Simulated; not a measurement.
Given this structure:

```cif
data_structure
_symmetry_space_group_name_H-M 'P 1'
_symmetry_Int_Tables_number 1
_cell_length_a 5.1036
_cell_length_b 3.5972
_cell_length_c 8.9846
_cell_angle_alpha 90.000
_cell_angle_beta 97.435
_cell_angle_gamma 90.000
_cell_volume 163.56
loop_
_atom_site_label
_atom_site_type_symbol
_atom_site_fract_x
_atom_site_fract_y
_atom_site_fract_z
_atom_site_occupancy
Hf1 Hf 0.28505 0.75000 0.65473 1
Hf2 Hf 0.71495 0.25000 0.34527 1
S1 S 0.87675 0.75000 0.16991 1
S2 S 0.12325 0.25000 0.83009 1
S3 S 0.23768 0.25000 0.44668 1
S4 S 0.76232 0.75000 0.55332 1
S5 S 0.53020 0.25000 0.82764 1
S6 S 0.46980 0.75000 0.17236 1
```

### What does this file describe?

Its composition is HfS$_{3}$. It belongs to space group P2_1/m (No. 11) and has a primitive monoclinic lattice. It has 8 atoms to the cell (2 Hf, 6 S). Around each Hf lie eight S at 2.58 to 2.71 Å. S takes three kinds of site: 2e with two Hf and one S in a trigonal pyramidal arrangement (2.60 Å to Hf, 2.08 Å to S); 2e with four Hf at 2.58 to 2.71 Å; 2e with two Hf and one S in a trigonal pyramidal arrangement (2.59 Å to Hf, 2.08 Å to S). Some metal-metal contacts may not be counted. The contacts within bonding distance build HfS3 layers parallel to (001).

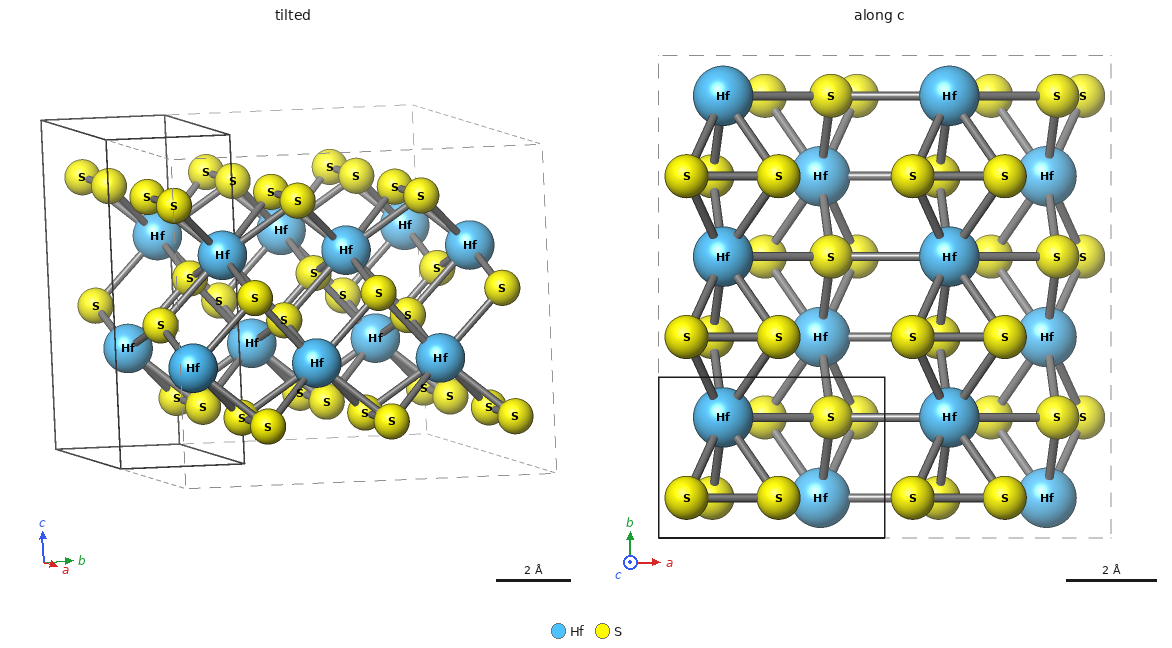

Ball-and-stick drawing of the structure, looking slightly off an axis and along the c axis. The drawing covers 2×3×1 cells, and the solid lines enclose one conventional unit cell. Colours: hafnium blue, sulfur yellow.

The initial geometry was a structure listed in the Materials Project. Earlier steps of the study may have refined or changed the cell and positions. It went into a calculation with the program.

Timing: the r2SCAN single point behind this (8 atoms in its input) took 26 s (wall time) on 4 threads of Arm Neoverse V1, with a peak memory of 1.1 GiB. The command was `dft run input.yaml --threads 4 --pin off --max-ram 5529MiB --backend cpu --events-out ev --progress --plain --runs-dir out`. The host was shared with other jobs. The program was a development build.
